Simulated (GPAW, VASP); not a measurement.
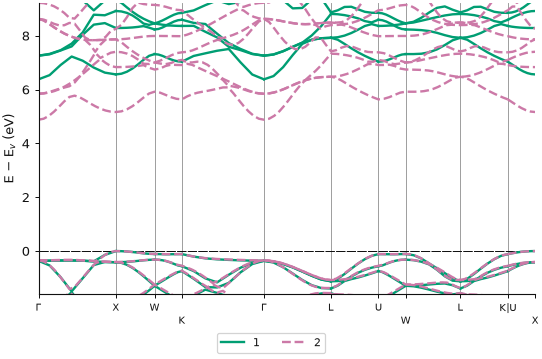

Band structures of fluorite-type SrCl2, space group Fm-3m, 3 atoms in the primitive cell (cubic a = 6.977 Å), by two methods on the same cell. Each is counted from its own valence-band top.

Q: Which curve is which? The methods: HSE03 (VASP), LDA (GPAW).

A: 1 is HSE03 (VASP); 2 is LDA (GPAW). HSE03 (VASP) gives a gap of 6.38 eV along the path and LDA (GPAW) gives a gap of 4.88 eV along the path.

Settings. HSE03 (VASP): VASP PAW PBE potentials, release 64 (Sr_sv, Cl), no spin polarisation, no spin-orbit coupling, 4×4×4 k mesh, 520 eV cutoff, Gaussian smearing of 0.02 eV (VASP). LDA (GPAW): the program's PAW data sets (release 1.2.1) made for this functional, no spin polarisation, no spin-orbit coupling, 7×7×7 k mesh, 600 eV cutoff, Fermi-Dirac smearing of 0.05 eV (GPAW).

The two runs differ in program as well. HSE03 (VASP): the PAW data sets were made with another functional. LDA, GGA and most meta-GGA functionals understate gaps.

Wall times: LDA band structure in GPAW, 2.4 min on one thread of Arm Neoverse V1. Each time covers all that its run computed. The hosts were shared with other jobs.
